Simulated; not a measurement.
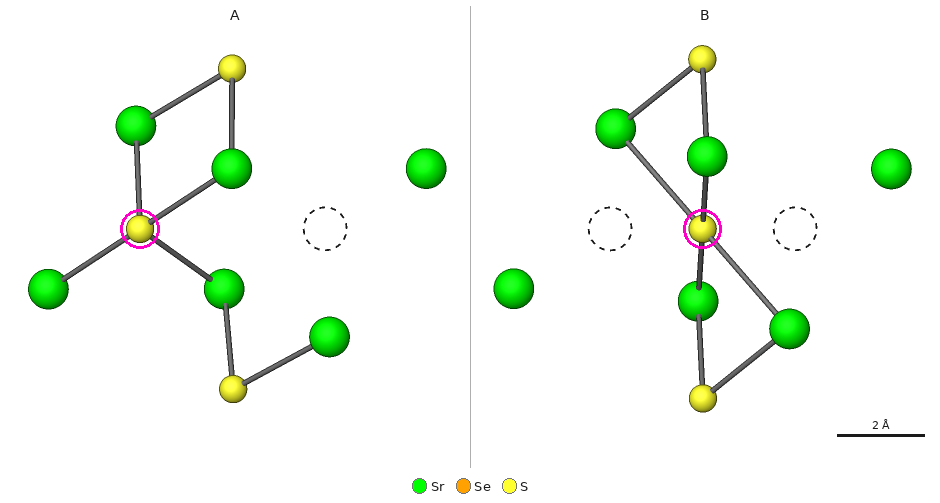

A vacancy jump of sulfur in Sr2SeS (R-3m phase), in a cell of charge +2 (on a uniform background) with 15 atoms, whose images lie 8.6 Å apart. One frame is the relaxed vacancy; in the other the neighbouring S atom (ringed) was set half-way along its jump of 4.30 Å and all atoms were relaxed in the symmetry of that start. Dashed circles mark empty sites. A ball-and-stick model of the slice 3.8 Å thick through the jump, out to 4.9 Å from its middle, seen across the jump.

Computed with an electronic-structure code, DFT PBEsol, scalar-relativistic, plane waves, PAW. (plane-wave cutoff 420 eV; k-point mesh 3 × 3 × 4; occupations gaussian; smearing width 0.05 eV; no spin polarisation; atoms relaxed in a fixed cell; force threshold 0.02 eV/Å).

Question: Which frame is the half-way one, and how far apart are the two in energy?

Answer: Frame B is the half-way start after relaxation. It lies 1.71 eV above the relaxed vacancy. The atom stays half-way, on the straight line. The symmetry of the start was kept and can hold it there, so for a path with one hump at the middle this is the barrier or an upper bound to it. There it has 2 Sr as nearest neighbours, the closest at 2.62 Å. The gap on the mesh is 1.03 eV with the relaxed vacancy and 1.45 eV half-way.

Limits of the set-up: the cell is charged, on a uniform background, and energies carry no finite-size correction.

Of two of the runs behind this (PBEsol relaxation; inputs of 15 atoms), the shorter took 59 s of wall time and the longer 1.8 min, on 4 threads of Arm Neoverse V2. Launch command: `dft run input.yaml --threads 4 --pin off --max-ram 9216MiB --backend cpu --events-out ev --progress --plain --runs-dir out`. The hosts were shared with other jobs. The program was a development build.
